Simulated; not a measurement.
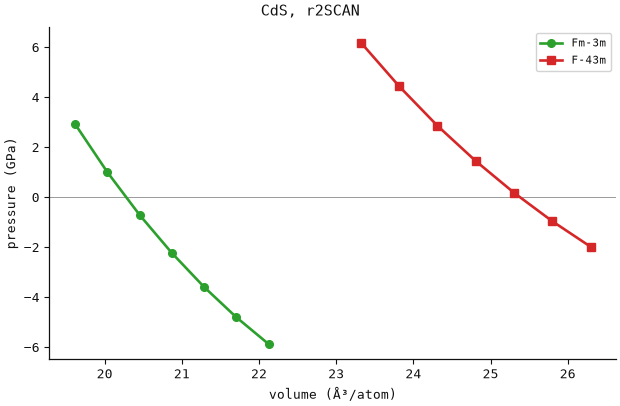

The figure shows the pressure against volume, with one curve for each structure, for CdS.

Computed with an electronic-structure code: all-electron LAPW DFT, no spin polarisation; energies at scaled volumes of the given cell, shape and fractions fixed, counted from the fit's minimum, third-order Birch-Murnaghan fit. Level: r2SCAN.

- k mesh: 8×8×8
- occupations: Fermi–Dirac
- smearing width: 0.05 eV
- potentials: all electron LAPW, scalar relativistic

Tabulate the plotted points.

Fm-3m:
```tsv
volume (Å³/atom)	pressure (GPa)
19.62	2.92
20.04	1.00
20.45	-0.71
20.87	-2.23
21.29	-3.59
21.71	-4.80
22.12	-5.87
```

F-43m:
```tsv
volume (Å³/atom)	pressure (GPa)
23.32	6.19
23.82	4.44
24.31	2.86
24.81	1.45
25.30	0.18
25.80	-0.96
26.30	-1.98
```

Run times: of two timed runs behind this (r2SCAN equation of state), the shorter took 29 s of wall time and the longer 1.7 min, on one thread of Arm Neoverse V1 or Intel Xeon 6975P-C (Granite Rapids). Shared hosts; development build.
